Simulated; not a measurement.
## Electronic structure of ScAl2 in real space

Input

```
crystal:
  lattice:
    - [0.0, 3.7656384919, 3.7656384919]
    - [3.7656384919, 0.0, 3.7656384919]
    - [3.7656384919, 3.7656384919, 0.0]
  atoms:
    - { symbol: Sc, position: [0.5, 0.5, 0.5] }
    - { symbol: Sc, position: [0.75, 0.75, 0.75] }
    - { symbol: Al, position: [0.125, 0.125, 0.125] }
    - { symbol: Al, position: [0.625, 0.125, 0.125] }
    - { symbol: Al, position: [0.125, 0.625, 0.125] }
    - { symbol: Al, position: [0.125, 0.125, 0.625] }
basis:
  ecutwfc: 500
kpoints:
  mp_grid: { grid: [8, 8, 8] }
hamiltonian:
  xc: r2scan
scf:
  occupations: { method: gaussian, width: 0.1 }
output:
  forces: true
  stress: true
  eigenvalues: true
  write_density: true
  write_potential: true
  elf: true
  volumetric_format: npy
relax:
  adjacent_minimum: "off"
  f_tol: 0.008
  max_steps: 50
  cell: { stress_tol: 0.08, p_target: 1.0 }
```

Command:

```sh
dft run input.yaml --threads 1 --pin off --max-ram 2560MiB --backend cpu --events-out ev --progress --plain --runs-dir out
```

Below, planes, directions and counts refer to the conventional cell (a = 7.53 Å, b = 7.53 Å, c = 7.53 Å, α = 90.00°, β = 90.00°, γ = 90.00°).

The fields are those of the run's last geometry, not of the input's.

Space group Fd-3m; a structure from a database of computed crystals, not necessarily the ambient phase.

Computed with DFT r2SCAN, scalar-relativistic, plane waves, PAW.

In a PAW calculation such maps are meaningful between the atoms, not at the nuclei.

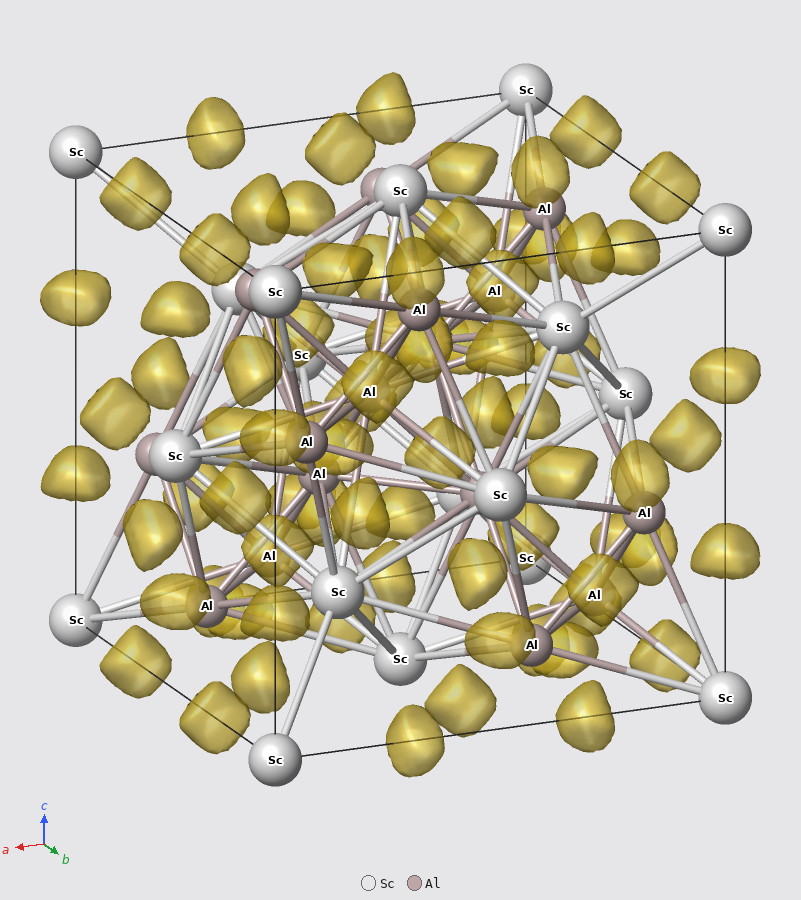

Figure 1. Isosurface of the ELF at 0.7 (yellow), seen at an oblique angle. Core shells and regions of very low density are left out. Sticks mark near contacts.

Question: Where are the electrons localised?

Answer: The surface consists of 48 pockets between the atoms, centred on no nucleus (multi-centre or interstitial), counted in one cell of 24 atoms. Regions shared between cells count once. Along the contacts the grid gives the following. Al–Al (2.66 Å): the ELF peaks at about 0.70 between the atoms. Sc–Al (3.12 Å): the ELF peaks at about 0.60 in the valence shell of Al, 1.1 Å from its nucleus, and is about 0.35 at the midpoint.

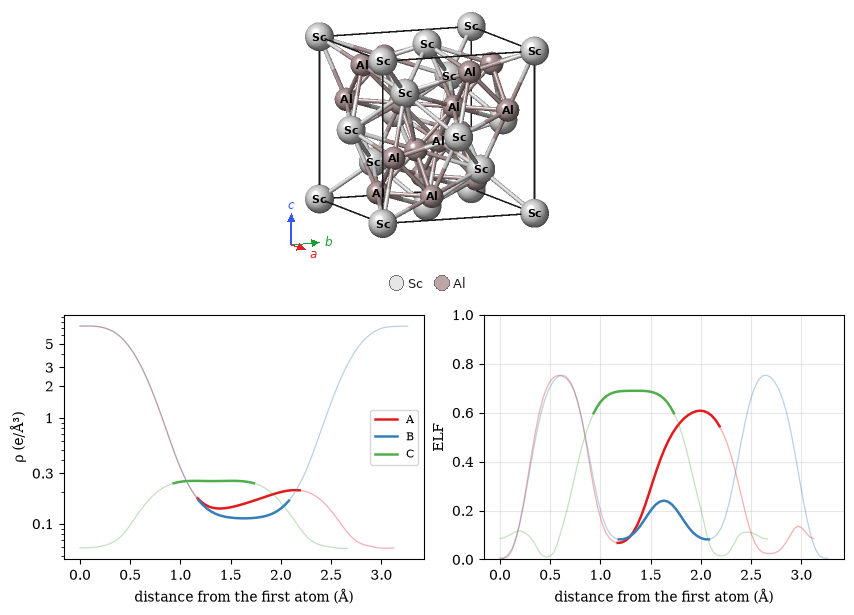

Figure 2. Valence charge density (pseudo) and ELF along straight lines between neighbouring atoms. Thin, pale parts lie inside the atomic spheres. The structure is drawn too.

Question: Which curve belongs to which contact (Al–Al, Sc–Al and Sc–Sc)? The first atom named is at distance zero.

Answer: Curve A: Sc–Al (3.12 Å): ρ at the midpoint is about 0.15 e/Å³; the ELF peaks at about 0.60 in the valence shell of Al, 1.1 Å from its nucleus, and is about 0.35 at the midpoint. Curve B: Sc–Sc (3.26 Å): the density is about 0.11 e/Å³ at the midpoint; the ELF is about 0.25 at the midpoint; no localised pair shows between them. Curve C: Al–Al (2.66 Å): the density is about 0.25 e/Å³ at the midpoint; the ELF peaks at about 0.70 between the atoms.

Question: Metal or insulator at this level of theory?

Answer: It has no gap at the Fermi level at this level of theory.

The run behind this (6 atoms in its input) took 19 s of wall time on one thread of Intel Xeon Platinum 8375C (Ice Lake), with a peak memory of 0.75 GiB. The host was shared, so the time is rough. The program was a development build.
